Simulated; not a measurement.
**RbPbCl₃: band-structure calculation**

RbPbCl₃ (Pm-3m, 5 atoms in the cell), computed with DFT, PBE, plane waves, PAW, no spin polarisation.

The structure derives from a Materials Project entry. The geometry comes from this level: r2scan-rvv10 (a point of a series of strains). It belongs to a series of runs on one base structure; here: hydrostatic strain -0.6%.

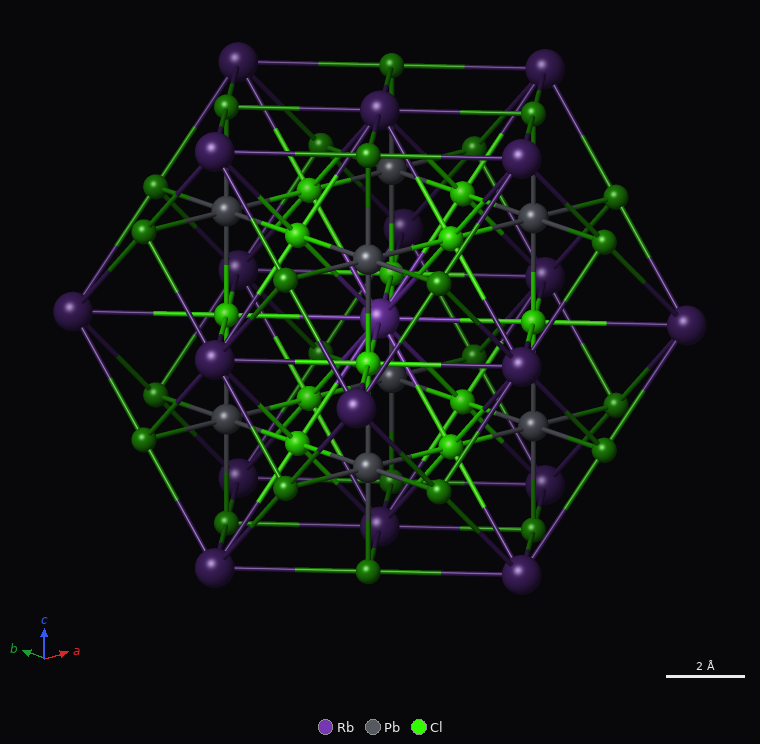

The input geometry (ball-and-stick view of the cell of the calculation, seen at an oblique angle; neighbours outside the cell are drawn fainter). An atom can appear more than once, as a periodic image.

Key numbers

- outcome: converged
- space group (tolerance 0.01 Å): Pm-3m (221)
- electrons treated: 44
- free energy: −18419.5521 eV
- Fermi energy: 4.682 eV
- gap on the k-point mesh: 1.91 eV
- pressure: 1.80 GPa
- largest force (length of the vector): under 0.001 eV/Å
- hardware: 4 threads of Arm Neoverse V1, 24 GiB of memory available, shared host
- wall time: 1.4 s (CPU time 4.7 s)
- peak memory: 0.47 GiB

Notes

Spin–orbit coupling is left out, which matters for Pb.

Input file
```yaml
crystal:
  lattice:
    - [5.5849279197, 0.0, 0.0]
    - [0.0, 5.5849279197, 0.0]
    - [0.0, 0.0, 5.5849279197]
  atoms:
    - { symbol: Rb, position: [0.5, 0.5, 0.5] }
    - { symbol: Pb, position: [0.0, 0.0, 0.0] }
    - { symbol: Cl, position: [0.5, 0.0, 0.0] }
    - { symbol: Cl, position: [0.0, 0.5, 0.0] }
    - { symbol: Cl, position: [0.0, 0.0, 0.5] }
kpoints:
  mp_grid: { grid: [4, 4, 4] }
  band_path:
    path: [[0.0, 0.0, 0.0], [0.0, 0.5, 0.0], [0.5, 0.5, 0.0], [0.5, 0.5, 0.5]]
    npoints: 1
hamiltonian:
  xc: pbe
scf:
  occupations: { method: fermi_dirac, width: 0.02 }
  n_extra_bands: 5
output:
  forces: true
  stress: true
  eigenvalues: true
  write_density: true
  write_potential: true
  elf: true
  volumetric_format: npy
```

Run as:
```bash
dft run input.yaml --threads 4 --pin off --max-ram 4608MiB --backend cpu --events-out ev --progress --plain --runs-dir out
```

What the program printed
```
scf.n_extra_bands = 5 over 22 filled bands (N_el = 44.0): the run solves 27 bands
Engine: dft, aarch64-unknown-linux-gnu
Pseudopotentials: kind: paw
Pseudopotential: Rb, paw, valence charge 9, recommended cutoff 420 eV (normal), Rb.paw
Pseudopotential: Pb, paw, valence charge 14, recommended cutoff 420 eV (normal), Pb.paw
Pseudopotential: Cl, paw, valence charge 7, recommended cutoff 420 eV (normal), Cl.paw
Functional definition: PBE
  parameter kappa = 0.804
  parameter beta = 0.06672455060314922
  exchange = pbe_x(kappa = kappa, mu = beta*pi^2/3)
  correlation = pbe_c(beta = beta)
Crystal: 5 atoms, lattice volume = 174.202 Å³
Basis set: ecut = 420 eV, 3407 PW (Γ), exchange–correlation on 80×80×80 points (8 copies of the dense FFT grid, shifted against one another)
Bands: 27, of which v1, the nominal top of the filled ones, is band 22 counted from 1 (21 counted from 0)
Symmetry: 48 space group operations
Space group: Pm-3m (ITA 221), of the structure as read, at distance tolerance 5.6e-5 Å
k-points: 10 of 64
Non-local potential: Rb, projectors of the file, l = 0: 3, l = 1: 2, l = 2: 2
Non-local potential: Pb, projectors of the file, l = 0: 2, l = 1: 2, l = 2: 2, l = 3: 2
Non-local potential: Cl, projectors of the file, l = 0: 2, l = 1: 2, l = 2: 2
PAW form: soft (Blöchl's): semilocal exchange-correlation on the pseudo side does not see the compensation charge
PAW one-centre angular grid: Rb, 110 points (default); XC on 64 Gauss nodes
PAW one-centre angular grid: Pb, 590 points (default); XC on 64 Gauss nodes
PAW one-centre angular grid: Cl, 110 points (default); XC on 64 Gauss nodes
Initial density: superposition of atomic densities (neutral atoms: chi_scale 0, normalization atom), corrected by the library's trained network
Initial wavefunctions: pseudopotential atomic-orbital guess
Functional: x = pbe(κ = 0.804, μ = 0.2195149727645171), c = pbe(β = 0.06672455060314922)
SCF iter   1: F=—  HF=-18419.553064 eV  |F-HF|=—  |Δ(HF+E_count)|=         —  Δρ=5.49e-4  dr2=7.84e-4  ethr=1.77e-3  ⟨swp⟩=8.4  Hψ=1418  notcnv=0
preconditioner: auto → Resta (q_TF=auto, 2.169 Å⁻¹)  ε∞=2.8  [insulator: Δε(μ)=1.923 eV  Ē_g=13.683 eV  σ=0.020 eV  W_gap=1.00  n_scr=26 (ndim 8)  ℏωp=18.2 eV  f_vac=0.112  D(μ)=0.00/eV (n_scr^D=0)  ε∞_Penn≈2.8]
SCF iter   2: F=—  HF=-18419.552054 eV  |F-HF|=—  |Δ(HF+E_count)|=   1.01e-3  Δρ=2.60e-4  dr2=1.67e-4  ethr=1.78e-6  ⟨swp⟩=2.4  Hψ=625  notcnv=0  defer=9
SCF iter   3: F=—  HF=-18419.552089 eV  |F-HF|=—  |Δ(HF+E_count)|=   3.52e-5  Δρ=8.99e-5  dr2=1.50e-5  ethr=3.79e-7  ⟨swp⟩=2.0  Hψ=480  notcnv=0  defer=9
SCF iter   4: F=—  HF=-18419.552087 eV  |F-HF|=—  |Δ(HF+E_count)|=   2.62e-6  Δρ=3.39e-5  dr2=2.55e-6  ethr=3.40e-8  ⟨swp⟩=2.2  Hψ=410  notcnv=0  defer=9
iter 5 did not close the SCF: its close was put off for the readings that it lacked (scf_convergence_deferred on its scf_iter line)
SCF iter   5: F=-18419.552090 eV  HF=-18419.552090 eV  |F-HF|=8.45e-8  |Δ(HF+E_count)|=   3.61e-6  Δρ=5.50e-6  dr2=7.49e-8  ethr=5.80e-9  ⟨swp⟩=2.0  Hψ=411  notcnv=0  defer=9
SCF iter   6: F=-18419.552090 eV  HF=-18419.552090 eV  |F-HF|=5.22e-9  |Δ(HF+E_count)|=   9.99e-8  Δρ=1.22e-6  dr2=4.48e-9  ethr=1.70e-10  ⟨swp⟩=11.3  Hψ=2043  notcnv=0
SCF 1 converged in 6 iterations: F = -18419.552090 eV  dr2 = 4.48e-9
  greatest PAW one-centre occupation: 0.983 electrons in one spin orbital (limit 2), on the Pb atom at site 1 (counted from 0), in its partial waves of l = 2
```

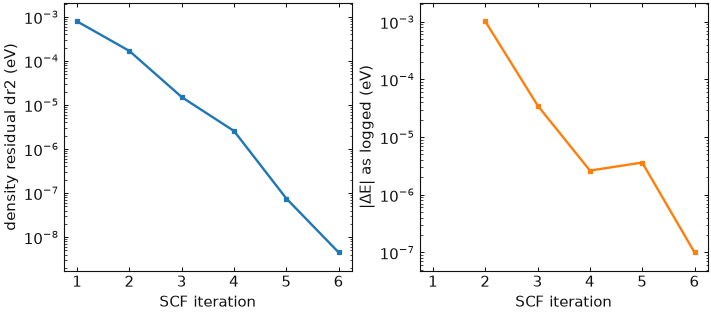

Convergence of the self-consistent field: density residual dr2 and size of the energy change against the SCF iteration. The residual falls at every step.

```
NSCF: frozen V_eff on 4 k-points
SCF converged after 6 iterations
Free energy (F): -18419.552090 eV
Harris-Foulkes:  -18419.552090 eV  (|F-HF|=5.22e-9)
Internal energy: -18419.552090 eV  (E = F + TS)
E sigma→0 (E₀):  -18419.552090 eV
Fermi energy:    4.681614 eV
--- Per-component energies (eV) ---
  E_band       = -283.211362
  E_kinetic    = 963.667971
  E_local      = -2999.026244  (includes V_loc(G=0)·N_el)
  E_nonlocal   = 608.543572
  E_hartree    = 1068.677753
  E_xc         = -674.730844
  E_vxc        = -637.543907  (∫ρ·V_xc dr)
  E_paw        = -14997.930941  (= ΣΔE_a)
  E_vpaw       = -356.210539  (= ΣTr[D̂ρ^β])
  E_aug_tail   = 0.000319  (compensation charges beyond the density's cutoff)
  E_ewald      = -2388.753676
  E_smearing   = -0.000000  (= −TS)
  E_closure    = -0.000000  (closes the sum)
  Σ components = -18419.552090   (vs F -18419.552090, Δ=0.00e0)
--- Forces (eV/Å), atoms counted from 1 ---
  atom   1  Rb     0.00000000    -0.00000000     0.00000000
  atom   2  Pb    -0.00000000     0.00000000     0.00000000
  atom   3  Cl     0.00000000    -0.00000000     0.00000000
  atom   4  Cl     0.00000000    -0.00000000     0.00000000
  atom   5  Cl     0.00000000    -0.00000000     0.00000000
  max |Σ_I F_I| component: 2.81e-29 eV/Å
--- Stress (GPa, compression-positive) ---
        1.797461       0.000000       0.000000
        0.000000       1.797461       0.000000
        0.000000       0.000000       1.797461
  P = ⅓ Tr σ = 1.7975 GPa (17.975 kbar)
--- Band table (eV; the first three rows and the last of 10) ---
  k-point 0: bands = ["-23.3483", "-13.1614", "-13.1614", "-12.8991", "-12.8991", "-12.8991", "-11.5598", "-10.6438", "-10.6438", "-7.4007", "-7.4007", "-7.4007", "-2.9169", "-1.0897", "-1.0897", "-1.0897", "1.0047", "1.0047", "1.0047", "1.0582", "1.0582", "1.0582", "6.4998", "8.4131", "8.4131", "9.2677", "9.2677"]
  k-point 1: bands = ["-23.3482", "-13.1613", "-13.1068", "-12.8999", "-12.8999", "-12.8991", "-11.4787", "-10.8194", "-10.6428", "-7.3988", "-7.3988", "-7.3970", "-3.5501", "-1.0367", "-1.0367", "-0.0321", "0.9421", "0.9421", "0.9509", "1.0269", "1.0269", "1.1979", "7.0234", "8.3503", "8.7612", "8.8312", "9.2118"]
  k-point 2: bands = ["-23.3480", "-13.1612", "-13.0500", "-12.9008", "-12.9008", "-12.8991", "-11.2767", "-11.1185", "-10.6418", "-7.3969", "-7.3969", "-7.3936", "-3.9189", "-0.9796", "-0.9796", "0.3964", "0.8633", "0.8633", "0.8988", "1.0083", "1.0083", "1.9949", "6.7272", "8.0290", "8.7038", "9.1204", "9.1204"]
  k-point 9: bands = ["-23.3475", "-12.9719", "-12.9719", "-12.9024", "-12.9024", "-12.9024", "-11.1130", "-11.1130", "-11.1130", "-7.4150", "-7.4150", "-7.4150", "-5.4170", "0.2915", "0.2915", "0.2915", "0.8936", "0.8936", "1.4365", "1.4365", "1.4365", "3.7362", "5.6490", "5.6490", "5.6490", "8.0145", "9.7027"]
```

File rho_z.tsv
```
# z_ang	rho[e/angstrom^3]
# format = dft-planar-average/11
# lattice	5.584927920	0.000000000	0.000000000
# lattice	0.000000000	5.584927920	0.000000000
# lattice	0.000000000	0.000000000	5.584927920
# sites	5
# site	37	2.792463960	2.792463960	2.792463960
# site	82	0.000000000	0.000000000	0.000000000
# site	17	2.792463960	0.000000000	0.000000000
# site	17	0.000000000	2.792463960	0.000000000
# site	17	0.000000000	0.000000000	2.792463960
0.000000	6.633587e-1
0.139623	6.444404e-1
0.279246	5.878366e-1
0.418870	4.969054e-1
0.558493	3.846158e-1
0.698116	2.742169e-1
0.837739	1.857183e-1
0.977362	1.240839e-1
1.116986	8.453696e-2
1.256609	6.134254e-2
1.396232	5.049488e-2
1.535855	5.007724e-2
1.675478	6.030764e-2
1.815102	8.320067e-2
1.954725	1.211134e-1
2.094348	1.738433e-1
2.233971	2.340557e-1
2.373594	2.866191e-1
2.513218	3.188442e-1
2.652841	3.310764e-1
2.792464	3.332059e-1
2.932087	3.310764e-1
3.071710	3.188442e-1
3.211334	2.866191e-1
3.350957	2.340557e-1
3.490580	1.738433e-1
3.630203	1.211134e-1
3.769826	8.320067e-2
3.909450	6.030764e-2
4.049073	5.007724e-2
4.188696	5.049488e-2
4.328319	6.134254e-2
4.467942	8.453696e-2
4.607566	1.240839e-1
4.747189	1.857183e-1
4.886812	2.742169e-1
5.026435	3.846158e-1
5.166058	4.969054e-1
5.305682	5.878366e-1
5.445305	6.444404e-1
```

File v_z.tsv
```
# z_ang	v_es[eV]	v_tot[eV]
# format = dft-planar-average/11
# xc	pbe
# density_cutoff_ev	1680
# datasets	Rb=:simpson_from_first_knot:soft	Pb=:simpson_from_first_knot:soft	Cl=:simpson_from_first_knot:soft
# lattice	5.584927920	0.000000000	0.000000000
# lattice	0.000000000	5.584927920	0.000000000
# lattice	0.000000000	0.000000000	5.584927920
# sites	5
# site	37	2.792463960	2.792463960	2.792463960
# site	82	0.000000000	0.000000000	0.000000000
# site	17	2.792463960	0.000000000	0.000000000
# site	17	0.000000000	2.792463960	0.000000000
# site	17	0.000000000	0.000000000	2.792463960
0.000000	-4.257227e0	-1.557187e1
0.139623	-3.967743e0	-1.514959e1
0.279246	-3.109390e0	-1.389543e1
0.418870	-1.694914e0	-1.187398e1
0.558493	2.014182e-1	-9.203278e0
0.698116	2.336921e0	-6.217002e0
0.837739	4.251821e0	-3.440269e0
0.977362	5.575980e0	-1.306926e0
1.116986	6.313165e0	1.500340e-1
1.256609	6.663573e0	1.021938e0
1.396232	6.802359e0	1.426405e0
1.535855	6.762358e0	1.510433e0
1.675478	6.539254e0	1.165470e0
1.815102	6.106242e0	3.977608e-1
1.954725	5.351027e0	-8.156557e-1
2.094348	4.070334e0	-2.622728e0
2.233971	2.276610e0	-4.943915e0
2.373594	2.564875e-1	-7.450041e0
2.513218	-1.588645e0	-9.691268e0
2.652841	-2.877691e0	-1.126361e1
2.792464	-3.340475e0	-1.182536e1
2.932087	-2.877691e0	-1.126361e1
3.071710	-1.588645e0	-9.691268e0
3.211334	2.564875e-1	-7.450041e0
3.350957	2.276610e0	-4.943915e0
3.490580	4.070334e0	-2.622728e0
3.630203	5.351027e0	-8.156557e-1
3.769826	6.106242e0	3.977608e-1
3.909450	6.539254e0	1.165470e0
4.049073	6.762358e0	1.510433e0
4.188696	6.802359e0	1.426405e0
4.328319	6.663573e0	1.021938e0
4.467942	6.313165e0	1.500340e-1
4.607566	5.575980e0	-1.306926e0
4.747189	4.251821e0	-3.440269e0
4.886812	2.336921e0	-6.217002e0
5.026435	2.014182e-1	-9.203278e0
5.166058	-1.694914e0	-1.187398e1
5.305682	-3.109390e0	-1.389543e1
5.445305	-3.967743e0	-1.514959e1
```

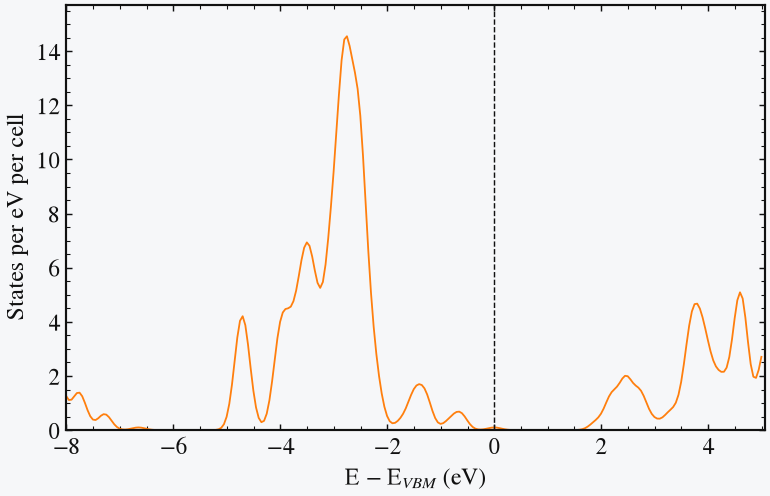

Density of states (the curve is built from the levels of the k mesh with Gaussians 0.3 eV wide, which also blur the band edges), with energies from the valence-band top. There is a gap of 1.91 eV on the k-point mesh. Small ripples come from the finite k-point mesh.

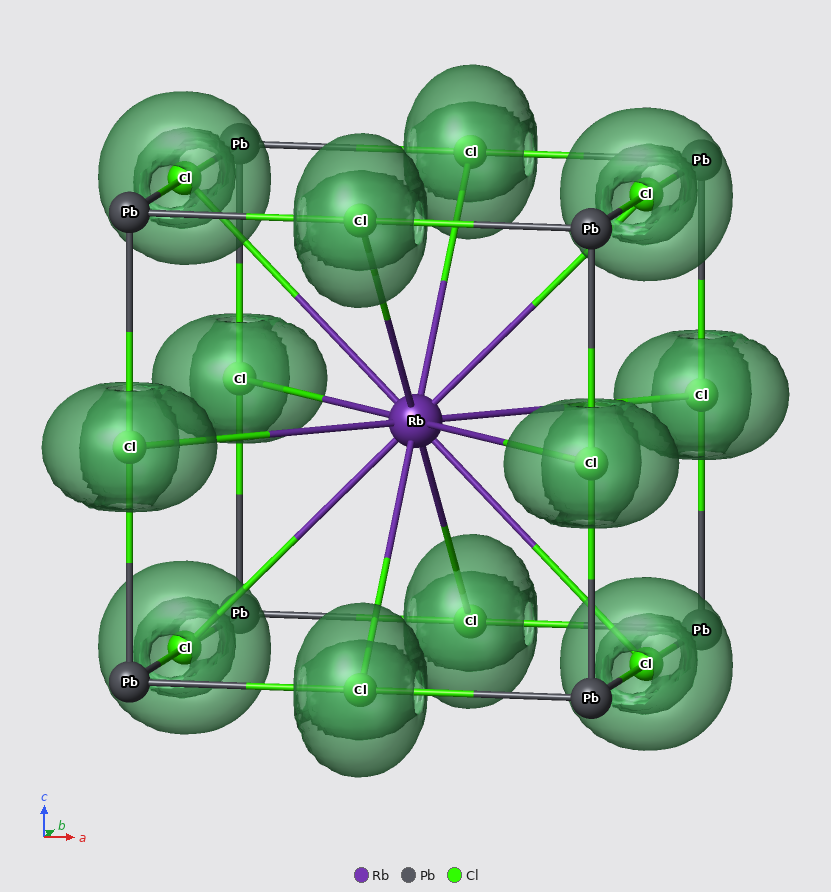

Isosurface of the ELF at 0.85 (green), seen slightly off an axis. Core shells and regions of very low density are left out. Sticks mark near contacts. The outline is the cell set on symmetry axes. Values along the shortest contacts: Pb–Cl (2.79 Å): the ELF peaks at about 0.85 in the valence shell of Cl, 0.8 Å from its nucleus, and drops to about 0.20 between the two atoms. Rb–Cl (3.95 Å): the ELF is about 0 at the midpoint (a closed-shell, largely ionic contact). Core electrons are frozen (PAW), so the fields are smoothed inside the atomic spheres.

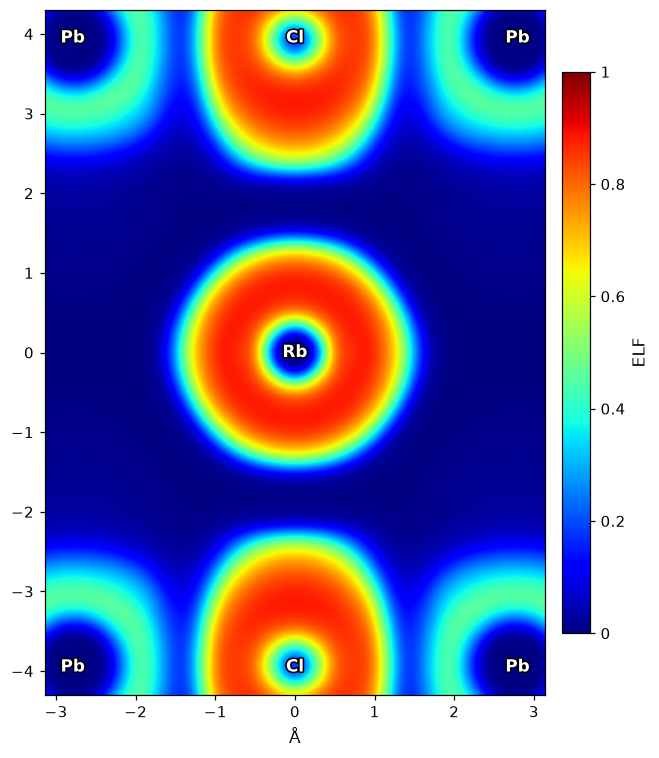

Electron localisation function on the (011) plane of the conventional cell. Pb–Cl (2.79 Å): the ELF peaks at about 0.85 in the valence shell of Cl, 0.8 Å from its nucleus, and drops to about 0.20 between the two atoms. The strong features right at Rb lie inside the PAW spheres (semicore, d or f shells) and say nothing about bonding.
